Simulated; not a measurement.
# Single-point calculation of Sn12O25 (charge −1) (part 1 of 2)

The run: single-point calculation of Sn12O25 (defect cell, 37 atoms in the cell, total charge −1). Method and program: DFT PBE, scalar-relativistic, plane waves, PAW, spin-polarised.

The structure derives from a Materials Project entry. Figures and captions count atoms from 1; the log counts them from 0 in places.

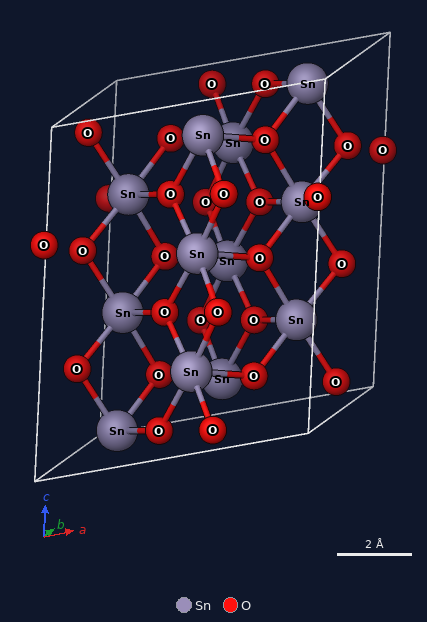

The structure as given in the input (ball-and-stick view of the cell of the calculation, seen slightly off an axis).

### Key numbers

| quantity | value |
| --- | --- |
| outcome | converged |
| electrons treated | 319 |
| free energy | −86459.7087 eV |
| Fermi energy | 7.994 eV |
| gap on the k-point mesh | none (metallic) |
| net moment of the cell | 1.50 μB |
| integrated absolute moment | 2.16 μB |
| largest force (length of the vector) | 0.120 eV/Å |
| hardware | 4 threads of Arm Neoverse V2, 24 GiB of memory available, shared host |
| wall time | 2 min (CPU time 8 min) |
| peak memory | 2.3 GiB |

The k-point mesh is coarse for a cell of this size, so the results may not be converged.

### Input file
```yaml
crystal:
  lattice:
    - [-5.37331, 5.37331, 1.616233]
    - [-5.37331, -5.37331, 1.616233]
    - [0.0, 0.0, 9.697398]
  atoms:
    - { symbol: Sn, position: [0.18317884, 0.4819028084, 0.0552020111] }
    - { symbol: Sn, position: [0.1831379112, 0.4816122211, 0.3883944344] }
    - { symbol: Sn, position: [0.1836464446, 0.4808688311, 0.7220190603] }
    - { symbol: Sn, position: [0.4837975188, 0.8149727004, 0.116229686] }
    - { symbol: Sn, position: [0.4829852987, 0.8148576847, 0.4494904804] }
    - { symbol: Sn, position: [0.4831017005, 0.8147190449, 0.7832212462] }
    - { symbol: Sn, position: [0.5159397526, 0.1813461596, 0.2164311751] }
    - { symbol: Sn, position: [0.516948903, 0.1815966209, 0.5493799118] }
    - { symbol: Sn, position: [0.5172614345, 0.181405846, 0.8831177791] }
    - { symbol: Sn, position: [0.8168503972, 0.5145407336, 0.2773747413] }
    - { symbol: Sn, position: [0.8165826599, 0.5154138837, 0.6104549917] }
    - { symbol: Sn, position: [0.8167100554, 0.5147384694, 0.9443644244] }
    - { symbol: O, position: [0.7019177337, 0.3792513521, 0.1525073349] }
    - { symbol: O, position: [0.7018910262, 0.3798026524, 0.4857343494] }
    - { symbol: O, position: [0.7022077563, 0.3799145707, 0.8188709164] }
    - { symbol: O, position: [0.3812749041, 0.2963126626, 0.0529248861] }
    - { symbol: O, position: [0.381268215, 0.2962947348, 0.3865153061] }
    - { symbol: O, position: [0.3818754739, 0.2959158279, 0.7197408722] }
    - { symbol: O, position: [0.6187520564, 0.7001198629, 0.2795924288] }
    - { symbol: O, position: [0.6181780659, 0.7003029999, 0.6129109709] }
    - { symbol: O, position: [0.6186568083, 0.6998518923, 0.9462493664] }
    - { symbol: O, position: [0.2980306777, 0.6170556105, 0.180176656] }
    - { symbol: O, position: [0.2979096091, 0.6164200772, 0.5137230873] }
    - { symbol: O, position: [0.2980723288, 0.6166700969, 0.8468234263] }
    - { symbol: O, position: [0.0527679829, 0.3627615027, 0.2633126459] }
    - { symbol: O, position: [0.0522662436, 0.362907825, 0.596917846] }
    - { symbol: O, position: [0.0525316354, 0.3631422772, 0.9300633753] }
    - { symbol: O, position: [0.3644605302, 0.9454420285, 0.2808113265] }
    - { symbol: O, position: [0.3645241494, 0.9456434351, 0.6144179008], spin: 0.2 }
    - { symbol: O, position: [0.3653089736, 0.9457097499, 0.9476257282] }
    - { symbol: O, position: [0.9472537445, 0.6334390862, 0.0694047674] }
    - { symbol: O, position: [0.9474429272, 0.6333265817, 0.4024235217] }
    - { symbol: O, position: [0.9476568492, 0.6335786347, 0.7357279438], spin: 0.2 }
    - { symbol: O, position: [0.6354782688, 0.0509994712, 0.0519033474] }
    - { symbol: O, position: [0.6347891033, 0.0506180562, 0.3850341774] }
    - { symbol: O, position: [0.6355009199, 0.0505149826, 0.7181047051], spin: 0.2 }
    - { symbol: O, position: [0.9982094927, 0.9788918852, 0.6703295527], spin: 1.79 }
magnetization:
  spin_polarized: true
total_charge: -1
basis:
  ecutwfc: 420
  fft_grid_basis: typed
kpoints:
  mp_grid: { grid: [2, 2, 1] }
hamiltonian:
  xc: pbe
  pseudopotentials: { kind: paw }
scf:
  occupations: { method: gaussian, width: 0.05 }
output:
  forces: true
  stress: false
  eigenvalues: true
  bader: true
  write_density: true
  volumetric_format: npy
  populations: true
```

Launch command:
```bash
dft run input.yaml --threads 4 --pin off --max-ram 10240MiB --backend cpu --events-out ev --progress --plain --runs-dir out
```

### What the program printed
```
Engine: dft, aarch64-unknown-linux-gnu
Pseudopotentials: kind: paw
Pseudopotential: Sn, paw, valence charge 14, recommended cutoff 420 eV (normal), Sn.paw
Pseudopotential: O, paw, valence charge 6, recommended cutoff 420 eV (normal), O.paw
Functional definition: PBE
  parameter kappa = 0.804
  parameter beta = 0.06672455060314922
  exchange = pbe_x(kappa = kappa, mu = beta*pi^2/3)
  correlation = pbe_c(beta = beta)
Crystal: 37 atoms, lattice volume = 559.975 Å³
Basis set: ecut = 420 eV, 10947 PW (Γ), exchange–correlation on 108×108×144 points (8 copies of the dense FFT grid, shifted against one another)
Bands: 198, of which v1, the nominal top of the filled ones, is band 160 counted from 1 (159 counted from 0)
Symmetry: 1 space group operations
Space group: P1 (ITA 1), of the structure as read, at distance tolerance 8.2e-5 Å
Magnetic group: BNS 1.1 (UNI 1), of the structure as read, at distance tolerance 8.2e-5 Å
k-points: 4
Non-local potential: Sn, projectors of the file, l = 0: 2, l = 1: 2, l = 2: 2, l = 3: 2
Non-local potential: O, projectors of the file, l = 0: 2, l = 1: 2, l = 2: 1
PAW form: soft (Blöchl's): semilocal exchange-correlation on the pseudo side does not see the compensation charge
PAW one-centre angular grid: Sn, 590 points (default); XC on 64 Gauss nodes
PAW one-centre angular grid: O, 110 points (default); XC on 64 Gauss nodes
Starting moments: Σ|m| = 2.39 μB on 4 of 37 sites
Initial wavefunctions: pseudopotential atomic-orbital guess
Functional: x = pbe(κ = 0.804, μ = 0.2195149727645171), c = pbe(β = 0.06672455060314922)
SCF iter   1: F=—  HF=-86467.343838 eV  |F-HF|=—  |Δ(HF+E_count)|=         —  Δρ=4.76e-2 (↑3.51e-2 ↓4.76e-2)  dr2=4.10e1  dr2_m=7.74e-1  M=3.062 μB ∫|m|=3.107 μB  β_m=0.30  ethr=3.10e-3  ⟨swp⟩=5.0  Hψ=5809  notcnv=0  defer=85
preconditioner: auto → none  [metal: Δε(μ)=0.005 eV  Ē_g=19.362 eV  σ=0.050 eV  W_gap=0.06  n_scr=144 (ndim 8)  ℏωp=28.0 eV  f_vac=0.158  D(μ)=11.15/eV (n_scr^D=62)  sad-step TF]
SCF iter   2: F=—  HF=-86461.834869 eV  |F-HF|=—  |Δ(HF+E_count)|=    5.51e0  Δρ=2.77e-2 (↑2.35e-2 ↓2.77e-2)  dr2=1.45e1  dr2_m=3.28e-1  M=2.500 μB ∫|m|=2.788 μB  β_m=0.30  ethr=3.10e-3  ⟨swp⟩=3.0  Hψ=2514  notcnv=0  defer=245
SCF iter   3: F=—  HF=-86460.260867 eV  |F-HF|=—  |Δ(HF+E_count)|=    1.57e0  Δρ=3.50e-2 (↑1.31e-2 ↓3.50e-2)  dr2=1.10e1  dr2_m=1.19e0  M=1.000 μB ∫|m|=1.229 μB  β_m=0.30  ethr=3.10e-3  ⟨swp⟩=2.2  Hψ=2314  notcnv=0  defer=248
SCF iter   4: F=—  HF=-86463.858839 eV  |F-HF|=—  |Δ(HF+E_count)|=    3.60e0  Δρ=3.41e-2 (↑2.97e-2 ↓3.41e-2)  dr2=4.14e1  dr2_m=6.92e-2  M=2.492 μB ∫|m|=2.509 μB  β_m=0.30  ethr=3.10e-3  ⟨swp⟩=4.4  Hψ=2770  notcnv=0  defer=241
SCF iter   5: F=—  HF=-86460.228651 eV  |F-HF|=—  |Δ(HF+E_count)|=    3.63e0  Δρ=2.45e-2 (↑6.97e-3 ↓2.45e-2)  dr2=9.74e0  dr2_m=4.20e-1  M=2.678 μB ∫|m|=2.888 μB  β_m=0.30  ethr=3.10e-3  ⟨swp⟩=2.8  Hψ=2696  notcnv=0  defer=241
SCF iter   6: F=—  HF=-86459.526524 eV  |F-HF|=—  |Δ(HF+E_count)|=   7.02e-1  Δρ=1.52e-2 (↑4.08e-3 ↓1.52e-2)  dr2=7.59e-1  dr2_m=4.14e-1  M=1.500 μB ∫|m|=1.814 μB  β_m=0.30  ethr=3.05e-3  ⟨swp⟩=2.1  Hψ=2417  notcnv=0  defer=241
SCF iter   7: F=—  HF=-86459.796513 eV  |F-HF|=—  |Δ(HF+E_count)|=   2.70e-1  Δρ=1.42e-2 (↑2.31e-3 ↓1.42e-2)  dr2=1.55e0  dr2_m=2.78e-1  M=1.500 μB ∫|m|=1.629 μB  β_m=0.30  ethr=2.38e-4  ⟨swp⟩=2.1  Hψ=2437  notcnv=0  defer=244
SCF iter   8: F=—  HF=-86459.688364 eV  |F-HF|=—  |Δ(HF+E_count)|=   1.08e-1  Δρ=8.90e-3 (↑1.72e-3 ↓8.90e-3)  dr2=6.35e-1  dr2_m=1.19e-1  M=1.500 μB ∫|m|=1.720 μB  β_m=0.30  ethr=2.38e-4  ⟨swp⟩=2.9  Hψ=2260  notcnv=0  defer=239
SCF iter   9: F=—  HF=-86459.649779 eV  |F-HF|=—  |Δ(HF+E_count)|=   3.86e-2  Δρ=7.33e-3 (↑2.48e-3 ↓7.33e-3)  dr2=1.04e-1  dr2_m=1.02e-1  M=1.510 μB ∫|m|=2.186 μB  β_m=0.30  ethr=1.99e-4  ⟨swp⟩=2.2  Hψ=2203  notcnv=0  defer=250
SCF iter  10: F=—  HF=-86459.674296 eV  |F-HF|=—  |Δ(HF+E_count)|=   2.45e-2  Δρ=4.79e-3 (↑1.75e-3 ↓4.79e-3)  dr2=2.94e-2  dr2_m=4.41e-2  M=1.501 μB ∫|m|=2.109 μB  β_m=0.30  ethr=3.27e-5  ⟨swp⟩=2.0  Hψ=2456  notcnv=0  defer=240
Mixer restart at iter 10: flushing history
spin-set hold released at iteration 10 (site moments contracting): the magnetisation degrees of freedom join the quasi-Newton model from the next iteration; the mixer history was flushed
SCF iter  11: F=—  HF=-86459.687056 eV  |F-HF|=—  |Δ(HF+E_count)|=   1.28e-2  Δρ=3.86e-3 (↑1.33e-3 ↓3.86e-3)  dr2=2.03e-2  dr2_m=2.93e-2  M=1.504 μB ∫|m|=2.152 μB  β_m=0.65  ethr=9.22e-6  ⟨swp⟩=2.0  Hψ=1958  notcnv=0  defer=240
SCF iter  12: F=—  HF=-86459.747955 eV  |F-HF|=—  |Δ(HF+E_count)|=   6.09e-2  Δρ=5.64e-3 (↑1.52e-3 ↓5.64e-3)  dr2=4.35e-1  dr2_m=2.55e-2  M=1.500 μB ∫|m|=1.843 μB  β_m=0.34  ethr=6.36e-6  ⟨swp⟩=3.0  Hψ=2692  notcnv=0  defer=240  recentre
SCF iter  13: F=—  HF=-86459.706101 eV  |F-HF|=—  |Δ(HF+E_count)|=   4.19e-2  Δρ=1.48e-3 (↑5.24e-4 ↓1.48e-3)  dr2=8.25e-3  dr2_m=4.48e-3  M=1.504 μB ∫|m|=2.186 μB  β_m=0.33  ethr=6.36e-6  ⟨swp⟩=3.0  Hψ=2797  notcnv=0  defer=240
SCF iter  14: F=—  HF=-86459.707677 eV  |F-HF|=—  |Δ(HF+E_count)|=   1.58e-3  Δρ=5.27e-4 (↑3.29e-4 ↓5.27e-4)  dr2=1.51e-3  dr2_m=8.54e-4  M=1.503 μB ∫|m|=2.180 μB  β_m=0.54  ethr=2.59e-6  ⟨swp⟩=2.1  Hψ=1963  notcnv=0  defer=240
SCF iter  15: F=—  HF=-86459.707921 eV  |F-HF|=—  |Δ(HF+E_count)|=   2.44e-4  Δρ=2.44e-4 (↑1.11e-4 ↓2.44e-4)  dr2=2.61e-4  dr2_m=1.23e-4  M=1.503 μB ∫|m|=2.173 μB  β_m=0.61  ethr=4.74e-7  ⟨swp⟩=2.8  Hψ=1966  notcnv=0  defer=240
SCF iter  16: F=—  HF=-86459.708069 eV  |F-HF|=—  |Δ(HF+E_count)|=   1.48e-4  Δρ=2.21e-4 (↑1.20e-4 ↓2.21e-4)  dr2=4.06e-4  dr2_m=6.19e-5  M=1.502 μB ∫|m|=2.173 μB  β_m=0.53  ethr=8.17e-8  ⟨swp⟩=2.5  Hψ=2121  notcnv=0  defer=240
SCF iter  17: F=—  HF=-86459.708059 eV  |F-HF|=—  |Δ(HF+E_count)|=   9.85e-6  Δρ=1.56e-4 (↑4.40e-5 ↓1.56e-4)  dr2=7.93e-5  dr2_m=3.71e-5  M=1.502 μB ∫|m|=2.173 μB  β_m=0.66  ethr=8.17e-8  ⟨swp⟩=2.0  Hψ=2055  notcnv=0  defer=240
SCF iter  18: F=—  HF=-86459.708680 eV  |F-HF|=—  |Δ(HF+E_count)|=   6.21e-4  Δρ=1.06e-4 (↑4.83e-5 ↓1.06e-4)  dr2=8.05e-5  dr2_m=1.31e-5  M=1.502 μB ∫|m|=2.173 μB  β_m=0.56  ethr=2.49e-8  ⟨swp⟩=2.6  Hψ=2138  notcnv=0  defer=240
SCF iter  19: F=—  HF=-86459.708703 eV  |F-HF|=—  |Δ(HF+E_count)|=   2.30e-5  Δρ=5.03e-5 (↑3.01e-5 ↓5.03e-5)  dr2=2.06e-5  dr2_m=3.01e-6  M=1.502 μB ∫|m|=2.172 μB  β_m=0.49  ethr=2.49e-8  ⟨swp⟩=2.5  Hψ=2038  notcnv=0  defer=240
SCF iter  20: F=—  HF=-86459.708706 eV  |F-HF|=—  |Δ(HF+E_count)|=   2.95e-6  Δρ=4.66e-5 (↑1.31e-5 ↓4.66e-5)  dr2=1.27e-5  dr2_m=3.54e-6  M=1.502 μB ∫|m|=2.171 μB  β_m=0.48  ethr=6.45e-9  ⟨swp⟩=2.5  Hψ=2027  notcnv=0  defer=240
SCF iter  21: F=—  HF=-86459.708707 eV  |F-HF|=—  |Δ(HF+E_count)|=   8.58e-7  Δρ=2.84e-5 (↑9.69e-6 ↓2.84e-5)  dr2=5.86e-6  dr2_m=1.34e-6  M=1.502 μB ∫|m|=2.173 μB  β_m=0.50  ethr=3.99e-9  ⟨swp⟩=3.0  Hψ=1970  notcnv=0  defer=240
SCF iter  22: F=—  HF=-86459.708707 eV  |F-HF|=—  |Δ(HF+E_count)|=   4.99e-7  Δρ=1.61e-5 (↑5.70e-6 ↓1.61e-5)  dr2=7.29e-7  dr2_m=4.57e-7  M=1.502 μB ∫|m|=2.172 μB  β_m=0.60  ethr=1.84e-9  ⟨swp⟩=2.0  Hψ=1992  notcnv=0  defer=240
SCF iter  23: F=—  HF=-86459.708708 eV  |F-HF|=—  |Δ(HF+E_count)|=   9.47e-7  Δρ=1.34e-5 (↑9.28e-6 ↓1.34e-5)  dr2=2.16e-6  dr2_m=1.77e-7  M=1.502 μB ∫|m|=2.172 μB  β_m=0.46  ethr=2.29e-10  ⟨swp⟩=3.0  Hψ=2647  notcnv=0  defer=240
SCF iter  24: F=—  HF=-86459.708708 eV  |F-HF|=—  |Δ(HF+E_count)|=   1.13e-7  Δρ=6.13e-6 (↑1.75e-6 ↓6.13e-6)  dr2=1.84e-7  dr2_m=6.06e-8  M=1.502 μB ∫|m|=2.172 μB  β_m=0.68  ethr=2.29e-10  ⟨swp⟩=2.5  Hψ=2122  notcnv=0  defer=240
SCF iter  25: F=—  HF=-86459.708708 eV  |F-HF|=—  |Δ(HF+E_count)|=   5.69e-8  Δρ=3.63e-6 (↑1.92e-6 ↓3.63e-6)  dr2=9.68e-8  dr2_m=1.66e-8  M=1.502 μB ∫|m|=2.172 μB  β_m=0.63  ethr=3.13e-11  ⟨swp⟩=17.1  Hψ=7975  notcnv=0
SCF iter  26: F=—  HF=-86459.708708 eV  |F-HF|=—  |Δ(HF+E_count)|=   2.65e-9  Δρ=2.90e-6 (↑1.54e-6 ↓2.90e-6)  dr2=5.74e-8  dr2_m=1.10e-8  M=1.502 μB ∫|m|=2.172 μB  β_m=0.59  ethr=3.03e-11  ⟨swp⟩=4.4  Hψ=4353  notcnv=0
SCF iter  27: F=-86459.708708 eV  HF=-86459.708708 eV  |F-HF|=1.32e-8  |Δ(HF+E_count)|=   5.03e-9  Δρ=2.13e-6 (↑9.49e-7 ↓2.13e-6)  dr2=2.29e-8  dr2_m=6.69e-9  M=1.502 μB ∫|m|=2.172 μB  ethr=1.80e-11  ⟨swp⟩=4.1  Hψ=3968  notcnv=0
SCF 1 converged in 27 iterations: F = -86459.708708 eV  dr2 = 2.29e-8
  greatest PAW one-centre occupation: 0.996 electrons in one spin orbital (limit 2), on the Sn atom at site 9 (counted from 0), in its partial waves of l = 2
```

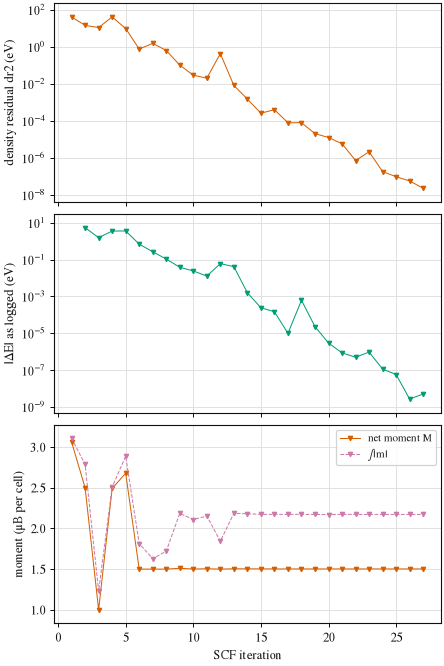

Convergence of the self-consistent field: density residual dr2, size of the energy change and magnetic moment against the SCF iteration. The residual falls unevenly and jumps up by a factor of two or more 4 times on the way down. The net moment goes from 3.1 to 1.5 μB per cell, with excursions between 1.0 and 3.1 on the way.

```
SCF converged after 27 iterations
Magnetization: 1.5023 μB (160.2511 up, 158.7489 down)
Absolute magnetization: 2.1573 μB (∫|ρ↑−ρ↓|, with the PAW one-centre terms)
Spin contamination: 0.3131 ħ² per cell (⟨S²⟩ above its minimum at these occupations)
Per-site moments (μB) at R_I (Å): [(-0.003609490577431652, 0.8508887632667352), (-0.003773081727627823, 0.8503833030072424), (-0.003963496909866725, 0.8498289357927662), (-0.003482837955454854, 0.8508580483636798), (-0.0038512593988442967, 0.8505702336902904), (-0.0037052559672492024, 0.8495802189962991), (-0.003615612696143781, 0.8512839810023953), (-0.003904674513480845, 0.8497533459326823), (-0.0040618560863106895, 0.8504569383168175), (-0.0035915023474058063, 0.8508701744519293), (-0.004004855250422158, 0.8500952065295624), (-0.003888630392159433, 0.8497700823954262), (-0.0034464725507001356, 0.8512839810023953), (-0.0035192704198446514, 0.8497533459326823), (-0.003059485355887148, 0.8504569383168175), (-0.0034165752202244886, 0.8508887632667352), (-0.0035806240144079407, 0.8503833030072424), (-0.0032902846824605, 0.8498289357927662), (-0.003550054112406182, 0.8508701744519293), (-0.0035118314177886335, 0.8500952065295624), (-0.0036610973496200754, 0.8497700823954262), (-0.003546135755223952, 0.8508580483636798), (-0.0036296530656702744, 0.8505702336902904), (-0.0035816109271937084, 0.8495802189962991), (-0.008495367792337621, 0.8660366503337019), (0.006429918149454511, 0.8664631029192715), (-0.008147816289419347, 0.8654855458389203), (-0.008836874545934402, 0.8660711276698587), (0.01385250579395673, 0.8668812244569459), (-0.008641354437595549, 0.8654922091656979), (-0.008727885236385968, 0.8655383159368911), (-0.008950588298870105, 0.8653515447745092), (0.024193291777447456, 0.8667567829383444), (-0.008922000666386381, 0.8656550671750324), (-0.008421734711099789, 0.8653261220710916), (0.012958790092545091, 0.8667449604185661), (1.6602859743251814, 1.0939558120760424)]
Free energy (F): -86459.708708 eV
Harris-Foulkes:  -86459.708708 eV  (|F-HF|=1.32e-8)
Internal energy: -86459.708459 eV  (E = F + TS)
E sigma→0 (E₀):  -86459.708583 eV
Entropy (-TS):   -0.000249 eV (-0.007 meV/atom)
Fermi energy:    7.993801 eV
--- Per-component energies (eV) ---
  E_band       = -1852.433867
  E_kinetic    = 6648.661995
  E_local      = -29909.836066  (includes V_loc(G=0)·N_el)
  E_nonlocal   = 850.498200
  E_hartree    = 14693.045579
  E_xc         = -6406.855762
  E_vxc        = -3479.846275  (∫ρ·V_xc dr)
  E_paw        = -53712.610395  (= ΣΔE_a)
  E_vpaw       = -5348.066940  (= ΣTr[D̂ρ^β])
  E_aug_tail   = 0.060510  (compensation charges beyond the density's cutoff)
  E_ewald      = -18622.672520
  E_smearing   = -0.000249  (= −TS)
  E_closure    = 0.000000  (closes the sum)
  E_deformation_potential = -13.866229  (in the stress; not in F)
  Σ components = -86459.708708   (vs F -86459.708708, Δ=0.00e0)
--- Forces (eV/Å), atoms counted from 1 ---
  atom   1  Sn    -0.04572647    -0.01719614    -0.03959911
  atom   2  Sn     0.01095717    -0.00785035     0.10195379
  atom   3  Sn    -0.00530477    -0.08525360    -0.05586204
  atom   4  Sn    -0.03335851     0.04672372    -0.02004076
  atom   5  Sn     0.01419717    -0.01088874     0.09715176
  atom   6  Sn    -0.08900819     0.00403600    -0.07215034
  atom   7  Sn     0.01249863    -0.03834241     0.03021793
  atom   8  Sn     0.09335739     0.00168315     0.06803381
  atom   9  Sn    -0.01150034     0.00116506    -0.09766980
  atom  10  Sn     0.05577442     0.02367519     0.03720090
  atom  11  Sn     0.00385982     0.06167886     0.06621712
  atom  12  Sn    -0.02121388     0.01821298    -0.10648525
  atom  13  O      0.01196297     0.00701405     0.00864640
  atom  14  O     -0.00277391    -0.00766615    -0.03537411
  atom  15  O      0.04303681    -0.01297793     0.03232870
  atom  16  O      0.01191003    -0.00922084     0.02155169
  atom  17  O     -0.01486830    -0.00364391    -0.03969674
  atom  18  O     -0.01155941    -0.03391483     0.01969070
  atom  19  O     -0.00987047     0.00617346    -0.01985576
  atom  20  O      0.01635237     0.03567981    -0.02146087
  atom  21  O      0.01832513    -0.02132567     0.03554610
  atom  22  O     -0.00645016    -0.00775700    -0.00385865
  atom  23  O     -0.04491734     0.01938554    -0.03963805
  atom  24  O      0.00888780     0.01596053     0.03734234
  atom  25  O      0.09125688    -0.00617658    -0.02647054
  atom  26  O      0.03656199    -0.02753087    -0.03716800
  atom  27  O      0.10058878     0.01345812     0.06355047
  atom  28  O     -0.00237918    -0.08964280    -0.03141416
  atom  29  O     -0.05249322    -0.03329320    -0.01822481
  atom  30  O      0.01730993    -0.09837246     0.05002529
  atom  31  O     -0.09670094     0.00352201     0.02489958
  atom  32  O     -0.10147971    -0.00904758    -0.06389116
  atom  33  O      0.00054907     0.06318922     0.03814134
  atom  34  O      0.01322971     0.10149933     0.02829083
  atom  35  O     -0.01616465     0.09437654    -0.06198602
  atom  36  O      0.03779134     0.02941716     0.03074981
  atom  37  O     -0.03266816    -0.02676587    -0.00069045
  max |Σ_I F_I| component: 3.02e-5 eV/Å
--- Band table (eV; the first three rows and the last of 8) ---
```
